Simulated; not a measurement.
**ZrB2: field-gradient calculation**

- system: ZrB2 (P6/mmm, 3 atoms in the cell)
- method: DFT, PBE, PAW with the program's default frozen-core files, scalar-relativistic, no spin polarisation

The structure derives from an entry of the Crystallography Open Database. It belongs to a series of runs on one base structure; here: equal xx and yy strain of +1 %, PAW files.

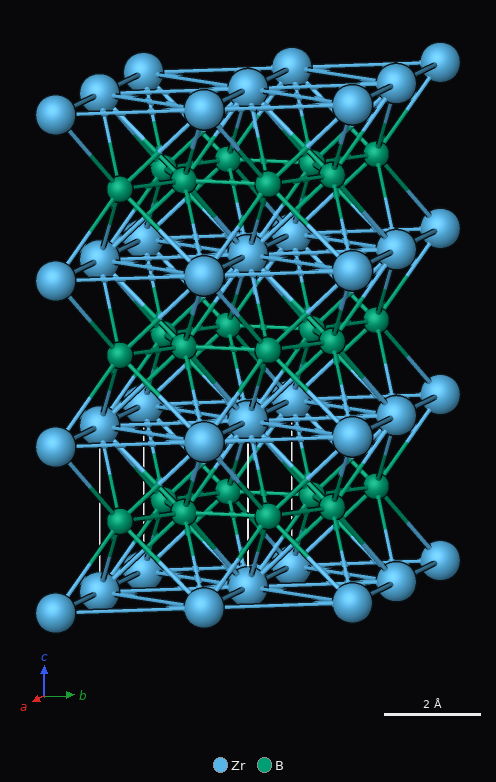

Fig. 1: The structure (ball-and-stick view of the cell of the calculation, repeated 2 × 2 × 3, seen slightly off an axis). Near neighbours in the crystal (not all of them lie inside the picture): Zr has 12 B at 2.55 Å and 6 Zr at 3.20 Å; B has 3 B at 1.85 Å and 6 Zr at 2.55 Å.

Input
```yaml
crystal:
  lattice:
    - [3.1966498238, 0.0, 0.0]
    - [-1.5983249119, 2.7683799544, 0.0]
    - [0.0, 0.0, 3.52]
  atoms:
    - { symbol: Zr, position: [0.0, 0.0, 0.0] }
    - { symbol: B, position: [0.3333333333, 0.6666666667, 0.5] }
    - { symbol: B, position: [0.6666666667, 0.3333333333, 0.5] }
kpoints:
  mp_grid: { grid: [12, 12, 9] }
scf:
  occupations: { method: fermi_dirac, width: 0.05 }
hamiltonian:
  xc: pbe
  pseudopotentials: { kind: paw }
output:
  forces: true
  stress: true
  eigenvalues: true
  efg: { contact_densities: true }
  write_density: true
  write_potential: true
  elf: true
  volumetric_format: npy
```

Hardware: 1 thread of Arm Neoverse V1, 24 GiB of memory available, shared host.

Launched with:
```bash
dft run input.yaml --threads 1 --pin off --max-ram 6144MiB --backend cpu --events-out ev --progress --plain --runs-dir out
```

The program's output
```
Zr: output.efg is read without spin–orbit coupling, which moves field gradients at and beside such atoms by some per cent and up to a factor of two; PAW files take it under magnetization.noncollinear and magnetization.spin_orbit
Engine: dft, aarch64-unknown-linux-gnu
Pseudopotentials: kind: paw
Pseudopotential: Zr, paw, valence charge 12, recommended cutoff 420 eV (normal), Zr.paw
Pseudopotential: B, paw, valence charge 3, recommended cutoff 420 eV (normal), B.paw
Functional definition: PBE
  parameter kappa = 0.804
  parameter beta = 0.06672455060314922
  exchange = pbe_x(kappa = kappa, mu = beta*pi^2/3)
  correlation = pbe_c(beta = beta)
Crystal: 3 atoms, lattice volume = 31.150 Å³
Basis set: ecut = 420 eV, 575 PW (Γ), exchange–correlation on 48×48×48 points (8 copies of the dense FFT grid, shifted against one another)
Bands: 13, of which v1, the nominal top of the filled ones, is band 9 counted from 1 (8 counted from 0)
Symmetry: 24 space group operations
Space group: P6/mmm (ITA 191), of the structure as read, at distance tolerance 3.1e-5 Å
k-points: 95 of 1296
Non-local potential: Zr, projectors of the file, l = 0: 3, l = 1: 2, l = 2: 2, l = 3: 2
Non-local potential: B, projectors of the file, l = 0: 2, l = 1: 2, l = 2: 1
PAW form: soft (Blöchl's): semilocal exchange-correlation on the pseudo side does not see the compensation charge
PAW one-centre angular grid: Zr, 590 points (default); XC on 64 Gauss nodes
PAW one-centre angular grid: B, 110 points (default); XC on 64 Gauss nodes
Initial density: superposition of atomic densities (neutral atoms: chi_scale 0, normalization atom), corrected by the library's trained network
Initial wavefunctions: pseudopotential atomic-orbital guess
Functional: x = pbe(κ = 0.804, μ = 0.2195149727645171), c = pbe(β = 0.06672455060314922)
SCF iter   1: F=—  HF=-4498.717889 eV  |F-HF|=—  |Δ(HF+E_count)|=         —  Δρ=1.58e-3  dr2=6.73e-4  ethr=1.77e-3  ⟨swp⟩=4.9  Hψ=6026  notcnv=0
preconditioner: auto → none  [metal: Δε(μ)=0.185 eV  Ē_g=8.772 eV  σ=0.050 eV  W_gap=0.50  n_scr=8 (ndim 8)  ℏωp=21.0 eV  f_vac=0.000  D(μ)=0.23/eV (n_scr^D=0)  sad-step TF]
SCF iter   2: F=—  HF=-4498.717825 eV  |F-HF|=—  |Δ(HF+E_count)|=   6.41e-5  Δρ=8.53e-4  dr2=2.07e-4  ethr=3.74e-6  ⟨swp⟩=2.4  Hψ=2668  notcnv=0
SCF iter   3: F=—  HF=-4498.717846 eV  |F-HF|=—  |Δ(HF+E_count)|=   2.16e-5  Δρ=3.27e-4  dr2=4.10e-5  ethr=1.15e-6  ⟨swp⟩=2.0  Hψ=1711  notcnv=0
SCF iter   4: F=—  HF=-4498.717843 eV  |F-HF|=—  |Δ(HF+E_count)|=   3.81e-6  Δρ=9.52e-5  dr2=1.85e-6  ethr=2.28e-7  ⟨swp⟩=2.8  Hψ=2039  notcnv=0
SCF iter   5: F=—  HF=-4498.717842 eV  |F-HF|=—  |Δ(HF+E_count)|=   3.75e-7  Δρ=2.25e-5  dr2=1.07e-7  ethr=1.03e-8  ⟨swp⟩=2.1  Hψ=1999  notcnv=0
SCF iter   6: F=-4498.717842 eV  HF=-4498.717842 eV  |F-HF|=2.02e-9  |Δ(HF+E_count)|=   2.64e-8  Δρ=3.06e-6  dr2=2.53e-9  ethr=5.56e-10  ⟨swp⟩=7.5  Hψ=6631  notcnv=0
SCF 1 converged in 6 iterations: F = -4498.717842 eV  dr2 = 2.53e-9
  greatest PAW one-centre occupation: 0.996 electrons in one spin orbital (limit 2), on the Zr atom at site 0 (counted from 0), in its partial waves of l = 0
```

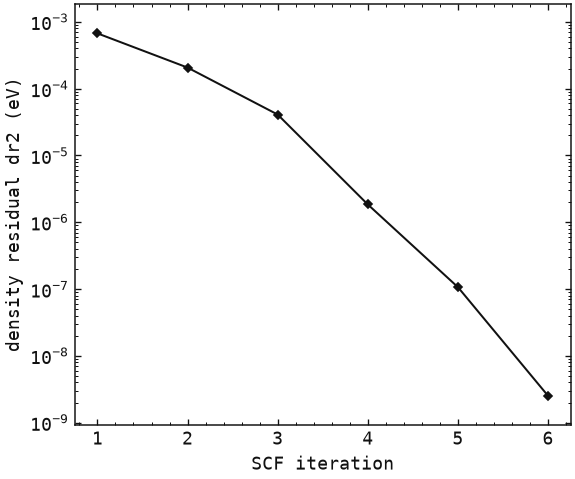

Fig. 2: Convergence of the self-consistent field: density residual dr2 against the SCF iteration. The residual falls at every step.

```
SCF converged after 6 iterations
Free energy (F): -4498.717842 eV
Harris-Foulkes:  -4498.717842 eV  (|F-HF|=2.02e-9)
Internal energy: -4498.715809 eV  (E = F + TS)
E sigma→0 (E₀):  -4498.716826 eV
Entropy (-TS):   -0.002033 eV (-0.678 meV/atom)
Fermi energy:    15.665387 eV
--- Per-component energies (eV) ---
  E_band       = -29.031284
  E_kinetic    = 433.900751
  E_local      = -562.861749  (includes V_loc(G=0)·N_el)
  E_nonlocal   = 100.431787
  E_hartree    = 177.758684
  E_xc         = -228.546703
  E_vxc        = -270.813252  (∫ρ·V_xc dr)
  E_paw        = -3110.819232  (= ΣΔE_a)
  E_vpaw       = -85.205101  (= ΣTr[D̂ρ^β])
  E_aug_tail   = 0.000016  (compensation charges beyond the density's cutoff)
  E_ewald      = -1308.579364
  E_smearing   = -0.002033  (= −TS)
  E_closure    = 0.000000  (closes the sum)
  Σ components = -4498.717842   (vs F -4498.717842, Δ=0.00e0)
--- Forces (eV/Å), atoms counted from 1 ---
  atom   1  Zr    -0.00000000    -0.00000000     0.00000000
  atom   2  B      0.00000000    -0.00000000     0.00000000
  atom   3  B      0.00000000     0.00000000     0.00000000
  max |Σ_I F_I| component: 1.85e-17 eV/Å
--- Stress (GPa, compression-positive) ---
       -4.215913      -0.000000       0.000000
       -0.000000      -4.215913       0.000000
        0.000000       0.000000       0.971939
  P = ⅓ Tr σ = -2.4866 GPa (-24.866 kbar)
--- PAW observables at the nuclei: V_zz in 10²¹ V/m², potentials from the cell's mean, atoms counted from 1 ---
  atom   1  Zr V_zz =    +4.285497   η = 0.0000   by run symmetry: allowed
            electrostatic potential = -5929.887744 V   contact ρ = 490514.802341 e/Å³
  atom   2  B  V_zz =    -0.008740   η = 0.0000   by run symmetry: allowed
            electrostatic potential = -332.383557 V   contact ρ = 486.078310 e/Å³
  atom   3  B  V_zz =    -0.008740   η = 0.0000   by run symmetry: allowed
            electrostatic potential = -332.383557 V   contact ρ = 486.078310 e/Å³
--- Band table (eV; the first three rows and the last of 95) ---
  k-point 0: bands = ["-33.0696", "-11.2423", "-10.7336", "-10.7336", "2.9282", "12.8976", "12.8976", "13.0634", "13.3268", "18.9132", "18.9132", "19.7878", "19.7878"]
  k-point 1: bands = ["-33.0673", "-11.2868", "-10.7305", "-10.7305", "3.1090", "11.9892", "13.0141", "13.0141", "14.3437", "18.0618", "18.0618", "19.4084", "19.4084"]
  k-point 2: bands = ["-33.0614", "-11.3973", "-10.7226", "-10.7226", "3.6072", "10.7540", "13.3567", "13.3567", "15.4804", "16.9979", "16.9979", "18.4854", "18.4854"]
  k-point 94: bands = ["-32.9331", "-11.3435", "-11.2909", "-11.2909", "6.8992", "6.8992", "10.6467", "12.8868", "12.8868", "19.6508", "21.3082", "21.3082", "22.1354"]
```

File rho_z.tsv
```
# z_ang	rho[e/angstrom^3]
# format = dft-planar-average/11
# lattice	3.196649824	0.000000000	0.000000000
# lattice	-1.598324912	2.768379954	0.000000000
# lattice	0.000000000	0.000000000	3.520000000
# sites	3
# site	40	0.000000000	0.000000000	0.000000000
# site	5	0.000000000	1.845586636	1.760000000
# site	5	1.598324912	0.922793318	1.760000000
0.000000	9.826568e-1
0.146667	9.634625e-1
0.293333	8.906596e-1
0.440000	7.529707e-1
0.586667	5.853688e-1
0.733333	4.482829e-1
0.880000	3.775116e-1
1.026667	3.698855e-1
1.173333	4.011103e-1
1.320000	4.436300e-1
1.466667	4.755858e-1
1.613333	4.888202e-1
1.760000	4.909745e-1
1.906667	4.888202e-1
2.053333	4.755858e-1
2.200000	4.436300e-1
2.346667	4.011103e-1
2.493333	3.698855e-1
2.640000	3.775116e-1
2.786667	4.482829e-1
2.933333	5.853688e-1
3.080000	7.529707e-1
3.226667	8.906596e-1
3.373333	9.634625e-1
```

File v_z.tsv
```
# z_ang	v_es[eV]	v_tot[eV]
# format = dft-planar-average/11
# xc	pbe
# density_cutoff_ev	1680
# datasets	Zr=:simpson_from_first_knot:soft	B=:simpson_from_first_knot:soft
# lattice	3.196649824	0.000000000	0.000000000
# lattice	-1.598324912	2.768379954	0.000000000
# lattice	0.000000000	0.000000000	3.520000000
# sites	3
# site	40	0.000000000	0.000000000	0.000000000
# site	5	0.000000000	1.845586636	1.760000000
# site	5	1.598324912	0.922793318	1.760000000
0.000000	-2.751601e0	-1.628734e1
0.146667	-2.064548e0	-1.550942e1
0.293333	-1.228666e-1	-1.328681e1
0.440000	2.750586e0	-9.953602e0
0.586667	6.025622e0	-6.136993e0
0.733333	8.960964e0	-2.719852e0
0.880000	1.083863e1	-5.754334e-1
1.026667	1.131343e1	-1.375361e-1
1.173333	9.979836e0	-1.773646e0
1.320000	6.961746e0	-5.186065e0
1.466667	3.453716e0	-9.086701e0
1.613333	8.031230e-1	-1.207914e1
1.760000	-1.613465e-1	-1.317841e1
1.906667	8.031230e-1	-1.207914e1
2.053333	3.453716e0	-9.086701e0
2.200000	6.961746e0	-5.186065e0
2.346667	9.979836e0	-1.773646e0
2.493333	1.131343e1	-1.375361e-1
2.640000	1.083863e1	-5.754334e-1
2.786667	8.960964e0	-2.719852e0
2.933333	6.025622e0	-6.136993e0
3.080000	2.750586e0	-9.953602e0
3.226667	-1.228666e-1	-1.328681e1
3.373333	-2.064548e0	-1.550942e1
```

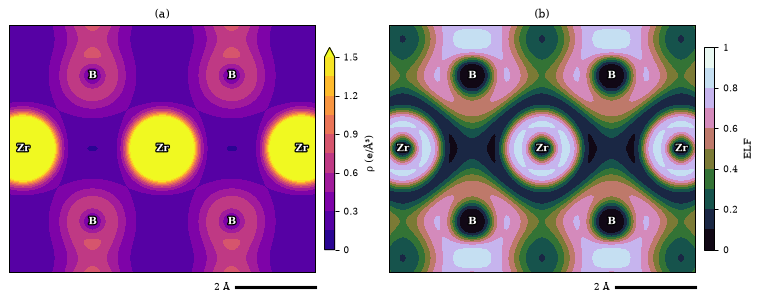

Fig. 3: (a) valence electron density; (b) electron localisation function on the (110) plane of the conventional cell. The section cuts through Zr and B sites. Zr–B (2.55 Å): the density is about 0.3 e/Å³ at the midpoint; the ELF is about 0.15 at the midpoint (no shared pair; the contact is polar). Away from the nuclei the density in this plane falls to 0.15 e/Å³ at its lowest. The strong features right at Zr lie inside the PAW spheres (semicore, d or f shells) and say nothing about bonding. The plotted fields are those of the smooth pseudo-waves, so they aren't physical inside the PAW spheres.

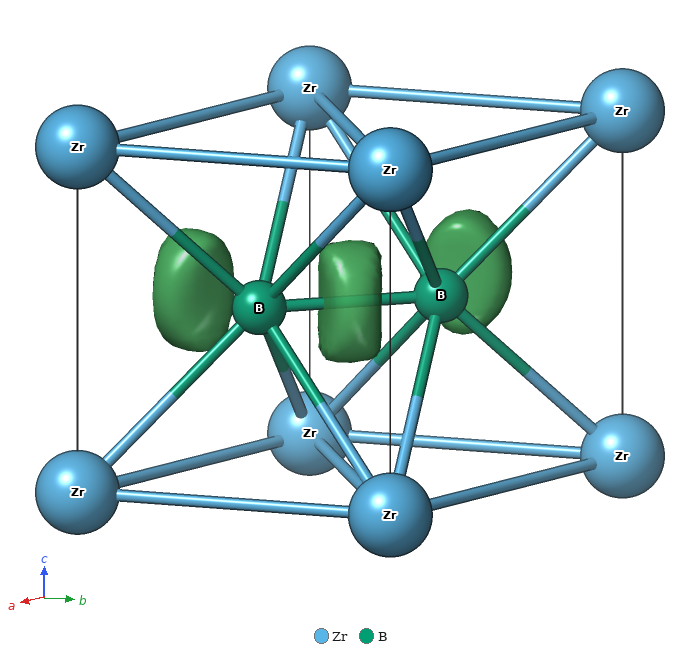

Fig. 4: Isosurface of the electron localisation function at 0.75 (green), seen at an oblique angle. Core shells and regions of very low density are left out. Sticks mark near contacts. The outline is the cell set on symmetry axes. Along the contacts the grid gives the following. Zr–B (2.55 Å): the ELF is about 0.15 at the midpoint (no shared pair; the contact is polar).

Results in brief

- outcome: converged
- space group (tolerance 0.01 Å): P6/mmm (191)
- electrons treated: 18
- free energy: −4498.7178 eV
- Fermi energy: 15.665 eV
- pressure: −2.49 GPa
- field gradient V_zz (10²¹ V/m²): Zr 4.29, B −0.0087, B −0.0087
- largest force (length of the vector): under 0.001 eV/Å
- wall time: 4.6 s
- peak memory: 0.37 GiB

Warnings of the run: the field gradients leave out spin–orbit coupling.
